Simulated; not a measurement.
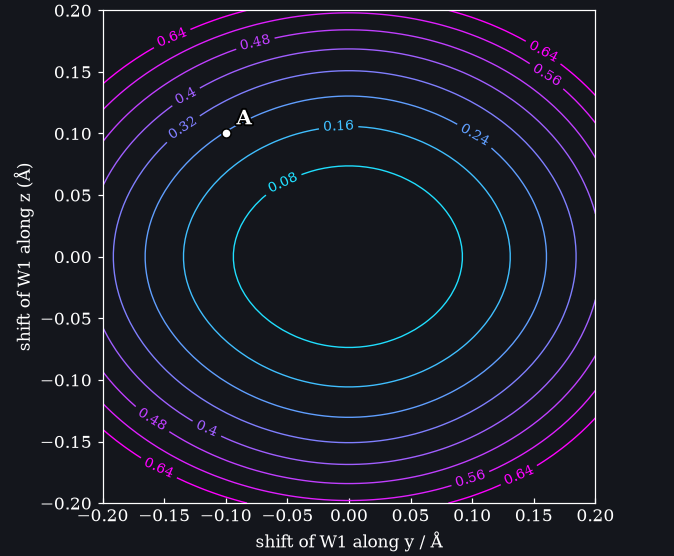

WSe₂ (P6_3/mmc, No. 194; 6 atoms in the cell). Atom W1 is moved over a plane while all other atoms and the cell stay fixed (its periodic images move with it) (x along [1 0 0], y along [1 2 0], z along [0 0 1] of the conventional cell). First axis: shift of W1 along y. Second axis: shift of W1 along z. The scan uses a 5 × 5 grid; 15 points were computed and 10 follow by symmetry. Energies: eV per cell, counted from the lowest grid point. All numbers below come from an electronic-structure code, DFT PBE+D3(BJ), scalar-relativistic, plane waves, PAW. Settings: cutoff 420 eV, k-mesh 12×12×2 in the order of the run's cell vectors, gaussian smearing 0.05 eV, no spin polarisation.

In the figure: contour lines labelled in eV (none above 0.64), the point A. Between grid points the surface is interpolated.

**Is A at rest? If not, where is it pushed?**

A, at shift of W1 along y = −0.1 Å, shift of W1 along z = 0.1 Å, is not a stationary point. The computed force is 3.4 eV/Å in the plane, pointing down and right in the picture (components 1.8 and −2.9 eV/Å).
